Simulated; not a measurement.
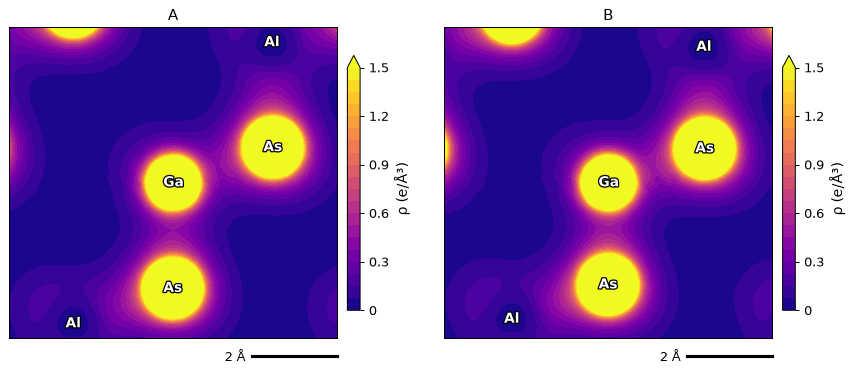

AlGaAs₂. The valence electron density of two cells that differ in size, on the (101̄) plane of each (indices in the axes of the calculation cell), at one length scale and on one colour scale: A has 23.6 Å³ an atom and B 21.4.

Computed with an electronic-structure code, DFT PBE, scalar-relativistic, plane waves, PAW.

Core electrons are frozen (PAW), and the valence fields are smoothed inside the atomic spheres.

Question: What does the compression do to the bonding and the properties?

Answer: From the larger cell to the smaller, Ga–As goes from 2.49 to 2.41 Å, and the density at its midpoint from 0.47 to 0.53 e/Å³; Al–As goes from 2.48 to 2.40 Å, and the density at its midpoint from 0.46 to 0.52 e/Å³; the pressure goes from 0.0 to 8 GPa; the Kohn–Sham gap goes from 0.68 eV to 1.3 eV.

Timing: of two timed runs behind this (inputs of 4 atoms), the shorter took 58 s of wall time and the longer 2.6 min, on 1 to 4 threads of Arm Neoverse V2. For example: PBE cell relaxation, 58 s on 4 threads. The hosts were shared with other jobs. The program was a development build.
